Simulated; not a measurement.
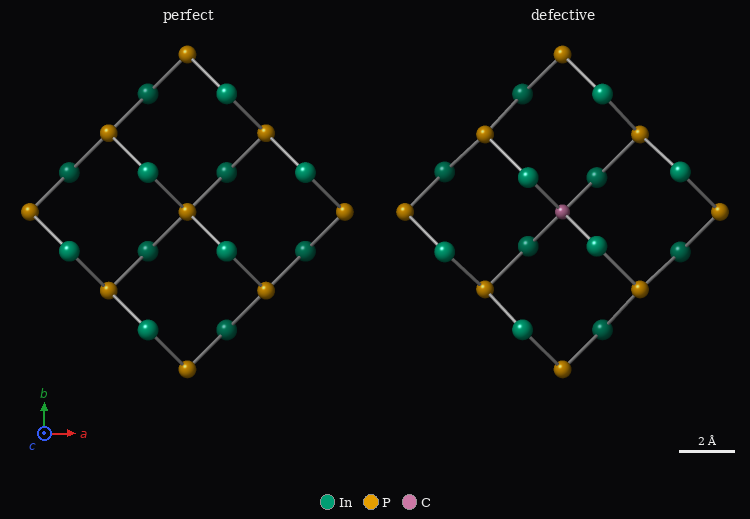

Left: perfect InP. Right: the same region with one point defect, after relaxing the atoms in a supercell of 32 sites. Style: ball-and-stick. Shown: the atoms within 6.0 Å of one point, in a slice 5.0 Å thick across the line of sight, along the c axis.

Theory: DFT LDA, scalar-relativistic, plane waves, PAW. Settings: plane-wave cutoff 420 eV; k-point mesh 2 × 2 × 2; occupations gaussian; smearing width 0.01 eV; mesh shifted by (0.5, 0.5, 0.5); no spin polarisation. The cell is small and the k-mesh coarse, so the numbers are rough. A uniform background neutralises the charged cell. The axes drawn are those of the host's conventional cell.

Q: Which defect is it?

A: A phosphorus atom is replaced by carbon.

The charge state of the cell is −1.

Q: How does the lattice respond?

A: In the host the P atom has 4 In at 2.52 Å; the C atom ends with 4 In at 2.20 Å. Of the host's atoms, an indium atom moves furthest from its site, by 0.32 Å.

Wall times with 32 atoms in the input, where recorded: LDA single point, 11 s; LDA relaxation, 1.9 min. They ran on 4 threads of Intel Xeon at 2.7 GHz. This isn't a like-for-like benchmark. The machines were shared with other jobs. The program was a development build.
